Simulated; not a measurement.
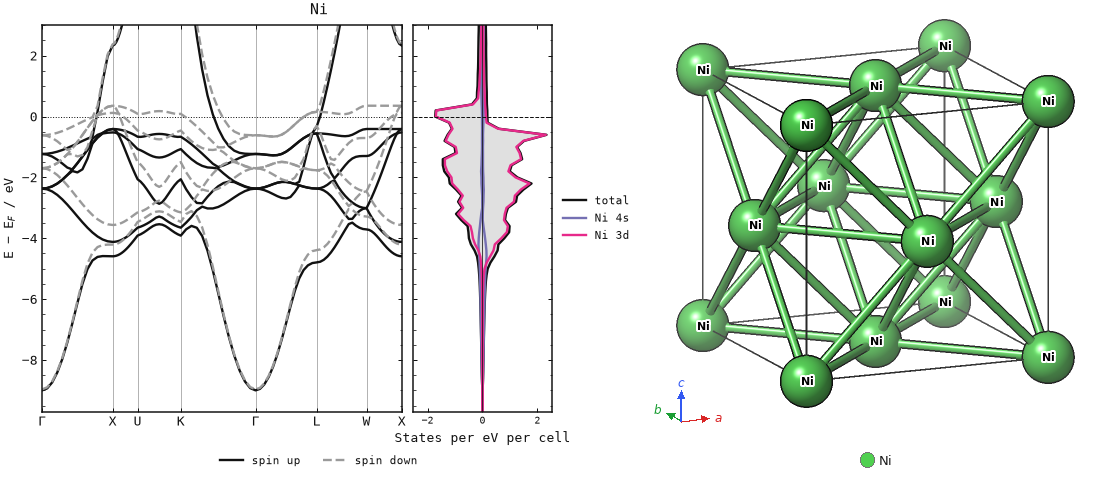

Band structure and density of states, beside the structure. Energies are counted from the Fermi level. The path runs straight from each named point to the next. The partial curves are projected on atomic shells. Spin-down states are drawn negative.

Structure: Ni, space group Fm-3m (No. 225), 1 atom in the cell.

DFT, LDA, all-electron LAPW, scalar-relativistic, spin-polarised, 20×20×20 k mesh.

Metal, semiconductor or insulator?

A metal: 1 spin-up and 4 spin-down bands cross the Fermi level along this path.

How spin-polarised are the states at the Fermi level?

At the Fermi level spin up gives about 0.18 and spin down about 1.5 states per eV, a polarisation (up − down)/(up + down) of about −0.8.

Which levels at X lie nearest to the Fermi level?

At X the nearest levels lie 0.41 eV below and 0.12 eV above the Fermi level.

Where is the centre of the Ni 3d band?

Over the range shown, the centre of the Ni 3d weight lies 1.7 eV below the Fermi level, and about 90 % of the shell is filled. The centres of the two spins are 0.6 eV apart (the exchange splitting).

What is the density of states at the Fermi level?

The density of states at the Fermi level is about 1.7 per eV and cell (mean within 0.25 eV).

The cell is at −20 GPa in this functional.

Cost: the run behind this took 43 s (wall time) on one thread of Intel Xeon 6975P-C (Granite Rapids), with a peak memory of 0.67 GiB. Launch command: `dft run input.yaml --threads 1 --pin off --max-ram 3072MiB --backend cpu --events-out ev --progress --plain --runs-dir out`. The host was shared, so the time is rough. The program was a development build.
